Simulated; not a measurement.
# SiO2 (P4_32_12): settings compared, part 2 of 2

## Step 3: Band structure, r2SCAN

input.yaml reads:

```yaml
crystal:
  lattice:
    - [4.97558882, 0.0, 0.0]
    - [0.0, 4.97558882, 0.0]
    - [0.0, 0.0, 6.90088944]
  atoms:
    - { symbol: Si, position: [0.80324656, 0.80324656, 0.5] }
    - { symbol: Si, position: [0.69675344, 0.30324656, 0.25] }
    - { symbol: Si, position: [0.30324656, 0.69675344, 0.75] }
    - { symbol: Si, position: [0.19675344, 0.19675344, 0.0] }
    - { symbol: O, position: [0.76175763, 0.11038707, 0.43204156] }
    - { symbol: O, position: [0.88961293, 0.23824237, 0.06795844] }
    - { symbol: O, position: [0.11038707, 0.76175763, 0.56795844] }
    - { symbol: O, position: [0.26175763, 0.38961293, 0.81795844] }
    - { symbol: O, position: [0.23824237, 0.88961293, 0.93204156] }
    - { symbol: O, position: [0.73824237, 0.61038707, 0.31795844] }
    - { symbol: O, position: [0.38961293, 0.26175763, 0.18204156] }
    - { symbol: O, position: [0.61038707, 0.73824237, 0.68204156] }
hamiltonian:
  xc: r2scan
  pseudopotentials: { kind: paw }
kpoints:
  mp_grid: { grid: [6, 6, 4] }
  band_path:
    path:
      - [[0.0, 0.0, 0.0], [0.0, 0.5, 0.0], [0.5, 0.5, 0.0], [0.0, 0.0, 0.0], [0.0, 0.0, 0.5], [0.0, 0.5, 0.5], [0.5, 0.5, 0.5], [0.0, 0.0, 0.5]]
      - [[0.0, 0.5, 0.0], [0.0, 0.5, 0.5]]
      - [[0.5, 0.5, 0.0], [0.5, 0.5, 0.5]]
    npoints: 10
scf:
  occupations: { method: fermi_dirac, width: 0.05 }
  n_extra_bands: 30
output:
  forces: true
  stress: true
  eigenvalues: true
  fatbands: false
```

Potentials or basis: built-in PAW.

The run is started by

```
dft run input.yaml --threads 4 --pin off --max-ram 11264MiB --backend cpu --events-out ev --progress --plain --runs-dir out
```

What it wrote:

```text
Warning: RAYON_NUM_THREADS=4 ignored (pool sized by the plan → 4); use --threads N
scf.n_extra_bands = 30 over 32 filled bands (N_el = 64.0): the run solves 62 bands
Engine: dft, aarch64-unknown-linux-gnu
Pseudopotentials: kind: paw
Pseudopotential: Si, paw, valence charge 4, recommended cutoff 500 eV (meta_gga), Si.paw
Pseudopotential: O, paw, valence charge 6, recommended cutoff 500 eV (meta_gga), O.paw
Functional definition: r2SCAN
  parameter k0 = 0.174
  parameter k1 = 0.065
  parameter a1 = 4.9479
  exchange = r2scan_x(k0 = k0, k1 = k1, a1 = a1)
  correlation = r2scan_c
Crystal: 12 atoms, lattice volume = 170.842 Å³
Basis set: ecut = 500 eV, 4309 PW (Γ), exchange–correlation on 160×160×216 points (64 copies of the dense FFT grid, shifted against one another)
Bands: 62, of which v1, the nominal top of the filled ones, is band 32 counted from 1 (31 counted from 0)
Symmetry: 8 space group operations
Space group: P43212 (ITA 96), of the structure as read, at distance tolerance 5.5e-5 Å
k-points: 30 of 144 (time reversal used)
Non-local potential: Si, projectors of the file, l = 0: 2, l = 1: 2, l = 2: 2
Non-local potential: O, projectors of the file, l = 0: 2, l = 1: 2, l = 2: 1
PAW form: soft (Blöchl's): semilocal exchange-correlation on the pseudo side does not see the compensation charge
PAW frozen core: Si, regenerated for the run's functional (the file was generated under x = pbe(κ = 0.804, μ = 0.2195149727645171), c = pbe(β = 0.06672455060314922))
PAW frozen core: O, regenerated for the run's functional (the file was generated under x = pbe(κ = 0.804, μ = 0.2195149727645171), c = pbe(β = 0.06672455060314922))
PAW one-centre angular grid: Si, 302 points (default); XC on 160 Gauss nodes
PAW one-centre angular grid: O, 302 points (default); XC on 160 Gauss nodes
Initial density: superposition of atomic densities (neutral atoms: chi_scale 0, normalization atom), corrected by the library's trained network
Initial wavefunctions: pseudopotential atomic-orbital guess
Functional: x = r2scan, c = r2scan; τ floored in thin density (d = 2e-4 eV/Å³)
SCF iter   1: F=—  HF=-7119.971547 eV  |F-HF|=—  |Δ(HF+E_count)|=         —  Δρ=6.95e-3  dr2=8.20e-2  dr2_τ=1.06e0  ethr=1.77e-3  ⟨swp⟩=6.0  Hψ=9436  notcnv=0  defer=444
preconditioner: auto → Resta (q_TF=auto, 2.316 Å⁻¹)  ε∞=2.2  [insulator: Δε(μ)=6.399 eV  Ē_g=21.026 eV  σ=0.050 eV  W_gap=1.00  n_scr=36 (ndim 8)  ℏωp=22.7 eV  f_vac=0.220  D(μ)=0.00/eV (n_scr^D=0)  ε∞_Penn≈2.2]
SCF iter   2: F=—  HF=-7120.307265 eV  |F-HF|=—  |Δ(HF+E_count)|=   3.36e-1  Δρ=4.44e-3  dr2=2.10e-2  dr2_τ=1.92e-3  ethr=1.28e-4  ⟨swp⟩=2.9  Hψ=3450  notcnv=0  defer=696
SCF iter   3: F=—  HF=-7120.305096 eV  |F-HF|=—  |Δ(HF+E_count)|=   2.17e-3  Δρ=6.41e-4  dr2=5.93e-4  dr2_τ=1.93e-4  ethr=3.28e-5  ⟨swp⟩=2.0  Hψ=2081  notcnv=0  defer=696
SCF iter   4: F=—  HF=-7120.305129 eV  |F-HF|=—  |Δ(HF+E_count)|=   3.31e-5  Δρ=1.73e-4  dr2=2.34e-5  dr2_τ=2.98e-6  ethr=9.27e-7  ⟨swp⟩=2.1  Hψ=1976  notcnv=0  defer=696
SCF iter   5: F=—  HF=-7120.305134 eV  |F-HF|=—  |Δ(HF+E_count)|=   5.14e-6  Δρ=7.38e-5  dr2=8.64e-6  dr2_τ=3.58e-7  ethr=3.66e-8  ⟨swp⟩=2.0  Hψ=2124  notcnv=0  defer=696
SCF iter   6: F=—  HF=-7120.305134 eV  |F-HF|=—  |Δ(HF+E_count)|=   5.84e-8  Δρ=3.19e-5  dr2=1.64e-6  dr2_τ=2.69e-8  ethr=1.35e-8  ⟨swp⟩=2.2  Hψ=2092  notcnv=0  defer=696
SCF iter   7: F=-7120.305134 eV  HF=-7120.305134 eV  |F-HF|=9.51e-9  |Δ(HF+E_count)|=   1.87e-8  Δρ=4.98e-6  dr2=3.86e-8  dr2_τ=1.07e-9  ethr=1.56e-10  ⟨swp⟩=13.5  Hψ=13153  notcnv=0
SCF 1 converged in 7 iterations: F = -7120.305134 eV  dr2 = 3.86e-8
NSCF: frozen V_eff on 93 k-points
SCF converged after 7 iterations
Free energy (F): -7120.305134 eV
Harris-Foulkes:  -7120.305134 eV  (|F-HF|=9.51e-9)
Internal energy: -7120.305134 eV  (E = F + TS)
E sigma→0 (E₀):  -7120.305134 eV
Fermi energy:    4.203997 eV
--- Per-component energies (eV) ---
  E_band       = -397.258680
  E_kinetic    = 1620.521762
  E_local      = -4468.730860  (includes V_loc(G=0)·N_el)
  E_nonlocal   = 472.063296
  E_hartree    = 1644.858336
  E_xc         = -800.214050
  E_vxc        = -1059.538092  (∫ρ·V_xc dr)
  E_paw        = -3367.602136  (= ΣΔE_a)
  E_vpaw       = -318.222693  (= ΣTr[D̂ρ^β])
  E_aug_tail   = 0.008461  (compensation charges beyond the density's cutoff)
  E_vtau       = 66.930143  (kinetic-family band-sum trace: ∫τ·v_τ [+ j·A + Jᵃ·Aᵃ] dr)
  E_ewald      = -2220.648685
  E_core_change = -0.561259  (= ΣΔE_core)
  E_smearing   = -0.000000  (= −TS)
  E_closure    = 0.000000  (closes the sum)
  Σ components = -7120.305134   (vs F -7120.305134, Δ=0.00e0)
--- Forces (eV/Å), atoms counted from 1 ---
  atom   1  Si    -0.02364988    -0.02364988     0.00000000
  atom   2  Si     0.02364988    -0.02364988     0.00000000
  atom   3  Si    -0.02364988     0.02364988     0.00000000
  atom   4  Si     0.02364988     0.02364988     0.00000000
  atom   5  O      0.01045461     0.01405830    -0.00691701
  atom   6  O     -0.01405830    -0.01045461     0.00691701
  atom   7  O      0.01405830     0.01045461     0.00691701
  atom   8  O      0.01045461    -0.01405830     0.00691701
  atom   9  O     -0.01045461    -0.01405830    -0.00691701
  atom  10  O     -0.01045461     0.01405830     0.00691701
  atom  11  O     -0.01405830     0.01045461    -0.00691701
  atom  12  O      0.01405830    -0.01045461    -0.00691701
  max |Σ_I F_I| component: 1.73e-17 eV/Å
--- Stress (GPa, compression-positive) ---
        0.080473       0.000000       0.000000
        0.000000       0.080473       0.000000
        0.000000       0.000000       0.069371
  P = ⅓ Tr σ = 0.0768 GPa (0.768 kbar)
--- Band table (eV; the first three rows and the last of 30) ---
  k-point 0: bands = ["-19.4407", "-18.5367", "-18.5367", "-17.4026", "-17.3549", "-17.3548", "-17.3446", "-17.3446", "-8.5427", "-6.4437", "-6.4437", "-4.8624", "-4.7452", "-4.7452", "-4.2453", "-4.0723", "-2.0339", "-1.9997", "-1.9997", "-1.4247", "-1.3312", "-1.0209", "-0.7959", "-0.7765", "-0.7765", "-0.3303", "-0.3303", "-0.3025", "0.2949", "0.6735", "0.6735", "0.9912", "7.3455", "10.6361", "10.6361", "11.1529", "11.1529", "11.5701", "12.0895", "12.8952", "12.9901", "12.9901", "13.3503", "13.6149", "13.6867", "14.1012", "14.1012", "14.6775", "14.6775", "15.1425", "15.1993", "15.8581", "16.8053", "16.8053", "16.8859", "17.5646", "18.0357", "18.7451", "18.9147", "19.2436", "19.2436", "19.7232"]
  k-point 1: bands = ["-19.3768", "-18.9012", "-18.1406", "-17.5024", "-17.3538", "-17.3529", "-17.3474", "-17.3449", "-8.3692", "-7.2046", "-5.7464", "-4.9521", "-4.7216", "-4.6297", "-4.3528", "-4.1758", "-1.9735", "-1.9720", "-1.8729", "-1.3802", "-1.2636", "-0.9985", "-0.9512", "-0.8755", "-0.8097", "-0.6963", "-0.1655", "0.1138", "0.3387", "0.4719", "0.6493", "0.8768", "7.7066", "9.7902", "10.9309", "11.3359", "11.5452", "11.5945", "11.8281", "12.8165", "12.8245", "13.1133", "13.2418", "13.3576", "13.8032", "13.9478", "14.4269", "14.4872", "14.7131", "15.0700", "15.5286", "15.7436", "16.3725", "17.0769", "17.3592", "17.5779", "18.2922", "18.6847", "18.8687", "19.1192", "19.1852", "19.6485"]
  k-point 2: bands = ["-19.1911", "-19.1911", "-17.7716", "-17.7716", "-17.3510", "-17.3510", "-17.3484", "-17.3484", "-7.8894", "-7.8894", "-5.2359", "-5.2359", "-4.5652", "-4.5652", "-4.4099", "-4.4099", "-1.9245", "-1.9245", "-1.5651", "-1.5651", "-1.1144", "-1.1144", "-0.9143", "-0.9143", "-0.9134", "-0.9134", "0.1326", "0.1326", "0.4370", "0.4370", "0.5972", "0.5972", "8.6373", "8.6373", "11.3216", "11.3216", "11.6226", "11.6226", "12.3851", "12.3851", "12.5693", "12.5693", "13.3678", "13.3678", "13.8706", "13.8706", "14.2544", "14.2544", "15.3498", "15.3498", "15.7931", "15.7931", "16.2220", "16.2220", "17.7985", "17.7985", "18.7338", "18.7338", "18.8276", "18.8276", "19.5438", "19.5438"]
  k-point 29: bands = ["-18.5007", "-18.5007", "-18.5007", "-18.5007", "-17.4179", "-17.4179", "-17.4179", "-17.4179", "-6.4853", "-6.4853", "-6.4853", "-6.4853", "-4.1069", "-4.1069", "-4.1069", "-4.1069", "-2.0315", "-2.0315", "-2.0315", "-2.0315", "-1.2832", "-1.2832", "-1.2832", "-1.2832", "-0.3697", "-0.3697", "-0.3697", "-0.3697", "0.3802", "0.3802", "0.3802", "0.3802", "10.9781", "10.9781", "10.9781", "10.9781", "11.6422", "11.6422", "11.6422", "11.6422", "12.3235", "12.3235", "12.3235", "12.3235", "14.8840", "14.8840", "14.8840", "14.8840", "15.2994", "15.2994", "15.2994", "15.2994", "17.1438", "17.1438", "17.1438", "17.1438", "18.5114", "18.5114", "18.5114", "18.5114", "20.0046", "20.0046"]
```

Wall time 47 s (4 threads of Arm Neoverse V1, shared host); peak memory 1.2 GiB.

Results:

```yaml
Free_energy: -7120.3051 eV
Pressure: 0.1 GPa
Largest_force: 0.033 eV/Å
Band_gap_on_the_k_mesh: 6.35 eV, direct
Band_gap_along_the_path: 6.35 eV, direct
```

Forces on the atoms (eV/Å):
```
Si  -0.024 -0.024  0.000
Si   0.024 -0.024  0.000
Si  -0.024  0.024  0.000
Si   0.024  0.024  0.000
O    0.010  0.014 -0.007
O   -0.014 -0.010  0.007
O    0.014  0.010  0.007
O    0.010 -0.014  0.007
O   -0.010 -0.014 -0.007
O   -0.010  0.014  0.007
O   -0.014  0.010 -0.007
O    0.014 -0.010 -0.007
```

Levels at the corners of the path, in eV from the valence-band top:
```tsv
point	band 29	band 30	band 31	band 32	band 33	band 34	band 35	band 36
Γ	-0.70	-0.32	-0.32	0.00	6.35	9.64	9.64	10.16
X	-0.65	-0.65	-0.50	-0.50	8.47	8.47	10.05	10.05
M	-0.60	-0.60	-0.54	-0.54	9.46	9.46	9.65	9.65
Γ	-0.70	-0.32	-0.32	0.00	6.35	9.64	9.64	10.16
Z	-0.55	-0.55	-0.39	-0.39	7.65	7.65	10.33	10.33
R	-0.94	-0.94	-0.19	-0.19	8.92	8.92	9.63	9.63
A	-0.61	-0.61	-0.61	-0.61	9.99	9.99	9.99	9.99
Z	-0.55	-0.55	-0.39	-0.39	7.65	7.65	10.33	10.33
X	-0.65	-0.65	-0.50	-0.50	8.47	8.47	10.05	10.05
R	-0.94	-0.94	-0.19	-0.19	8.92	8.92	9.63	9.63
M	-0.60	-0.60	-0.54	-0.54	9.46	9.46	9.65	9.65
A	-0.61	-0.61	-0.61	-0.61	9.99	9.99	9.99	9.99
```

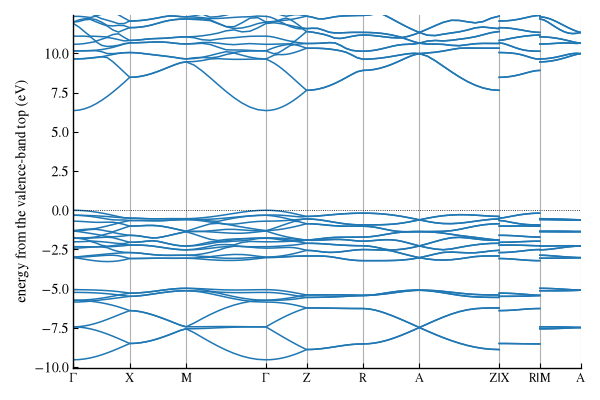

Bands along the path. Deeper bands lie below the picture.

Caveat: the PAW data sets come from PBE, with cores solved anew for the run's functional, which leaves a small shift of forces and pressure.
